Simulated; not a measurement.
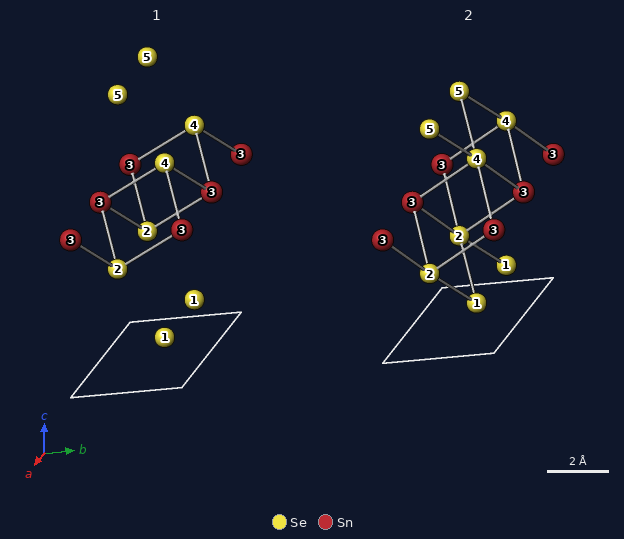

Two geometries of a slab of composition SnSe4 (cut from the P-3m1 phase), drawn at one scale. One is the start of a relaxation, the other its converged end. A ball-and-stick model of the 2 × 1 repeat of the cell, outlined in the plane, without the vacuum, seen slightly off an axis.

Level of theory: DFT PBEsol, scalar-relativistic, plane waves, PAW. (plane-wave cutoff 420 eV; k-point mesh 9 × 9 × 1; occupations gaussian; smearing width 0.05 eV; no spin polarisation; dipole correction; atoms relaxed in a fixed cell; force threshold 0.02 eV/Å; at most 60 steps)

> Which geometry has the lower energy?

Structure 2 is the relaxed one. Case: (0 0 1) slab, atoms relaxed. The slab is the (0 0 1) face of SnSe2. Over 7 accepted moves (8 points after the start) the energy falls by 2.031 eV per cell of the calculation. Largest force component: 0.48 eV/Å at the start, 0.01 eV/Å at the end. 1 step only repeated the SCF at the same geometry. The largest moves relative to the structure's centre, 1.21 Å, are those of Se1 and Se5. Se5 goes along the normal (−c). Sn stays in place. The cell doesn't change. Some distances before and after: Se1–Se2 3.702 → 2.727 Å, Se2–Sn3 2.716 → 2.811 Å. New near contacts form: Se1–Se2 (3.70 → 2.73 Å), Se4–Se5 (3.70 → 2.73 Å). Bond angles that change, for instance: Sn3–Se2–Sn3 89.3° → 85.6°, Se2–Sn3–Se2 89.3° → 85.6°, Se2–Sn3–Se4 90.7° → 94.4°. Cost: 60 s on 1 thread of Intel(R) Xeon(R) 6975P-C (Granite Rapids), on a shared host, peak memory 0.59 GiB.
